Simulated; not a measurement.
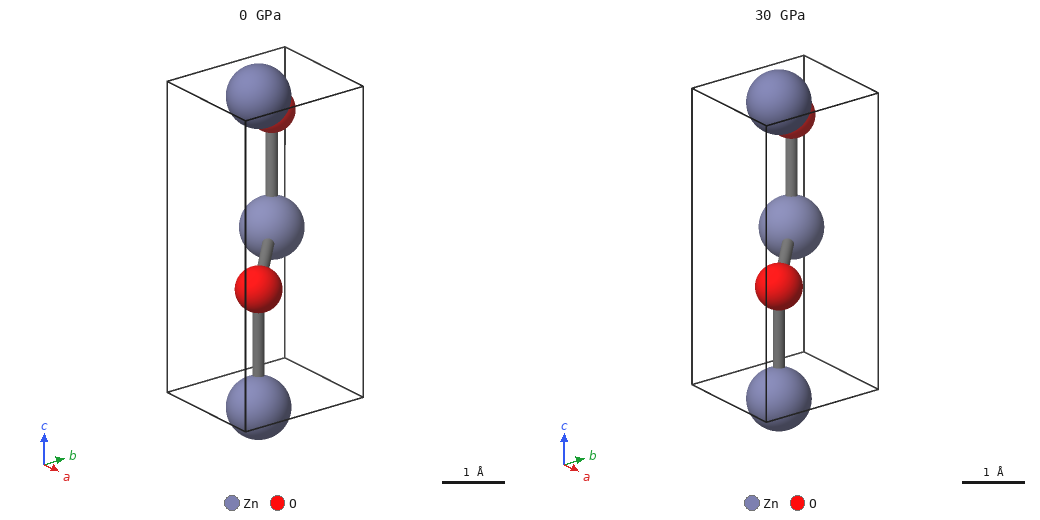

ZnO, wurtzite, space group P6₃mc (No. 186), relaxed (cell and atoms) under a series of hydrostatic pressures; the conventional cell is drawn at the lowest and the highest, to one scale (sticks follow a distance rule). The start was a measured structure from the Crystallography Open Database.

Alike in all runs: unnamed code; functional PBEsol; potentials built-in PAW; cutoff 420 eV; k mesh 9 × 9 × 5 on the run's cell of 4 atoms; occupations fermi-dirac, width 0.05 eV; no spin polarisation; no spin-orbit coupling.

| pressure (GPa) | volume (Å³/atom) | a (Å) | c (Å) |
| --- | --- | --- | --- |
| 0.0 | 11.778 | 3.230 | 5.214 |
| 2.0 | 11.621 | 3.216 | 5.191 |
| 5.0 | 11.406 | 3.196 | 5.157 |
| 10.0 | 11.089 | 3.166 | 5.111 |
| 20.0 | ? | ? | ? |
| 30.0 | 10.151 | 3.071 | 4.971 |

> Fit a third-order Birch-Murnaghan equation to the rows given and use it to fill in the volume that is left out.

The fit gives V0 = 11.78 Å³/atom, B0 = 145 GPa and B0′ = 4.4, which puts the volume at 20.0 GPa at 10.57 Å³/atom. The run gave volume 10.568 Å³/atom; a 3.115 Å; c 5.031 Å.

> Which axis yields most up to 30 GPa?

The axes shrink nearly alike: a −4.9 %, c −4.7 %, against −13.8 % in volume.

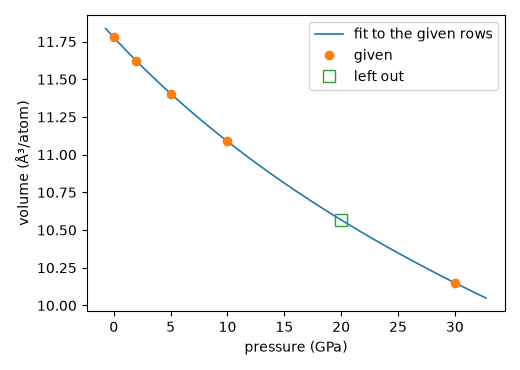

Volume against pressure, with the fit. The structure was kept in its own symmetry, so a change to another phase within this range wouldn't be seen. The gaps aren't listed, since this mesh can miss the band edges.

Caveat: the plane-wave basis is chosen anew once the cell has moved, so the energies of steps on either side of that aren't comparable; the pressure holds a Pulay correction of +0.8 GPa for the finite cutoff.

Cost: 6 timed runs behind this (PBEsol cell relaxation; inputs of 4 atoms) took 20 to 27 s of wall time each (median 25 s), on one thread of Intel Xeon at 2.3 GHz. Launch command: `dft run input.yaml --threads 1 --pin off --max-ram 3584MiB --backend cpu --events-out ev --progress --plain --runs-dir out`. The hosts were shared, so the times are rough. The program was a development build.
